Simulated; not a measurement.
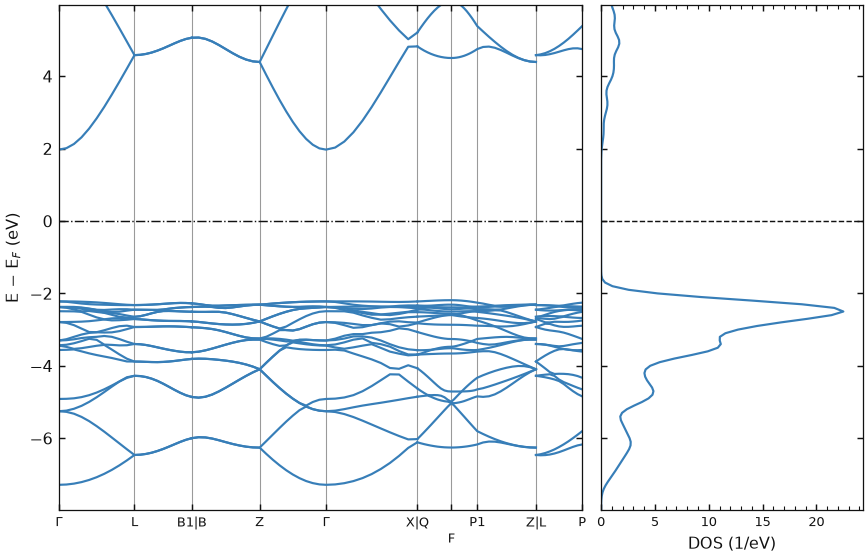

Band structure and density of states. Energies are counted from the Fermi level. The DOS curve is built from the levels of the k mesh with Gaussians 0.55 eV wide, which also blur the band edges; ripples of that width can come from the mesh.

### Which of these calculations gave it?
A. Ti, space group I4/mmm (No. 139), 1 atom in the primitive cell (a = 2.871 Å, c = 4.141 Å (tetragonal axes)); PBEsol
B. TiPt₃, space group Pm-3m, 4 atoms in the cell (cubic a = 3.897 Å); PBEsol
C. InF₃, space group R-3c (No. 167), 8 atoms in the primitive cell (a = 5.204 Å, c = 14.723 Å (hexagonal axes)); PBEsol
D. rutile-type SiO₂, space group P4_2/mnm, 6 atoms in the cell (a = 4.233 Å, c = 2.693 Å (tetragonal axes)); r2SCAN

C. The bands leave a gap. The gap along this path is 4.16 eV, from the valence-band top at F to the conduction-band bottom at Γ; the smallest direct gap, at Γ, is only slightly larger at 4.19 eV. At Γ the top valence band lies only 0.03 eV lower. The top valence level at F is a single band, not degenerate (spin aside). The next level lies only 0.12 eV lower. The top valence band spans 0.2 eV and the lowest conduction band 3.1 eV; the flat valence band points to heavy, poorly mobile holes. A rhombohedral lattice: the path Γ–L–B1|B–Z–Γ–X|Q–F–P1–Z|L–P runs through the special points of its Brillouin zone.

Level of theory: PBEsol, built-in PAW, no spin polarisation, no spin-orbit coupling, 6×6×6 k mesh, 420 eV cutoff.

The PAW data sets were made with another functional. LDA, GGA and most meta-GGA functionals understate gaps. The cell comes from a database of computed structures, and whether it is the stable form of this composition wasn't checked. In reduced coordinates of the cell that was run, L is (0.5, 0, 0), B1 is (0.5, 0.229, −0.229), B is (0.771, 0.5, 0.229), Z is (0.5, 0.5, 0.5), X is (0.365, 0, −0.365), Q is (0.635, 0.365, 0), F is (0.5, 0.5, 0), P1 is (0.635, 0.635, 0.229) and P is (0.771, 0.365, 0.365).

Wall times: PBEsol band structure (3 runs), 1 to 11 s each on 2 to 4 threads; r2SCAN band structure (6 atoms), 11 s on 2 threads. They ran on various Arm Neoverse and Intel Xeon processors. Launch command of the longest: `dft run input.yaml --threads 2 --pin off --max-ram 5632MiB --backend cpu --events-out ev --progress --plain --runs-dir out`. Each time covers all that its run computed. The hosts were shared, and the program was a development build.
